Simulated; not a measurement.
System: InGaAs₂, space group P-4m2 (No. 115).

Starting cell:
```yaml
crystal:
  lattice:
    - [4.22500, 0.00000, 0.00000]
    - [0.00000, 4.22500, 0.00000]
    - [0.00000, 0.00000, 5.96215]
  atoms:
    - { symbol: In, position: [0.00000, 0.00000, 0.50000] }
    - { symbol: Ga, position: [0.50000, 0.50000, 0.00000] }
    - { symbol: As, position: [0.50000, 0.00000, 0.76848] }
    - { symbol: As, position: [0.00000, 0.50000, 0.23153] }
```

How it was computed, with an electronic-structure code: biaxial strain in the xy plane and strain along z of a crystal, fractional coordinates fixed, by plane-wave density functional theory with PAW datasets, free energies less that of the undisturbed cell. Level: r2SCAN, no spin polarisation.

```tsv
setting	value
wave cutoff	500 eV
k mesh	8×8×6
occupations	Gaussian
smearing width	0.03 eV
k shift	(0, 0, 0) (mesh steps)
start	as given
```

Predict the map of the energy change over strain zz and strain xx = yy. The grid: strain zz −0.03, −0.015, 0, 0.015, 0.03 ; strain xx = yy −0.03, −0.015, 0, 0.015, 0.03.

At the origin a neighbouring grid point lies 8.08 meV/atom lower, so the given structure isn't at the minimum of this landscape. The energy change is least, −8.08 meV/atom, at strain zz of −0.015 and strain xx = yy of −0.015, and largest, 67.45 meV/atom, at strain zz of 0.03 and strain xx = yy of 0.03. Near the origin the softest direction lies along strain zz, turned by about 22° so that strain xx = yy takes the opposite sign; the curvature across the valley is 5.2 times that along it.

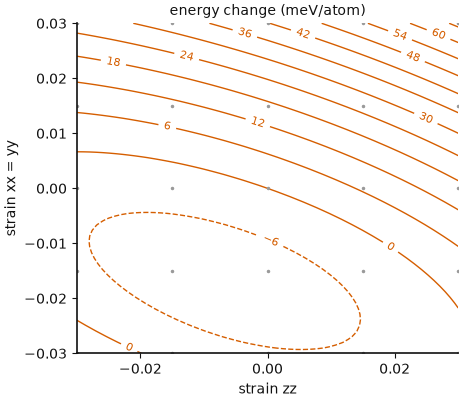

Caveats: gap closes along the scan on a mesh chosen for the insulator; narrow smearing for a metal; reference crystal is not relaxed.

Timing: 24 of the runs behind this (r2SCAN single point; inputs of 4 atoms) needed 11 to 93 s of wall time each (median 12 s), on one thread of AMD EPYC 9R45 (Zen 5) or Intel Xeon at 2.5 GHz (Skylake/Cascade Lake). Launch command: `dft run input.yaml --threads 1 --pin off --max-ram 2560MiB --backend cpu --events-out ev --progress --plain --runs-dir out`. The hosts were shared, and the program was a development build.
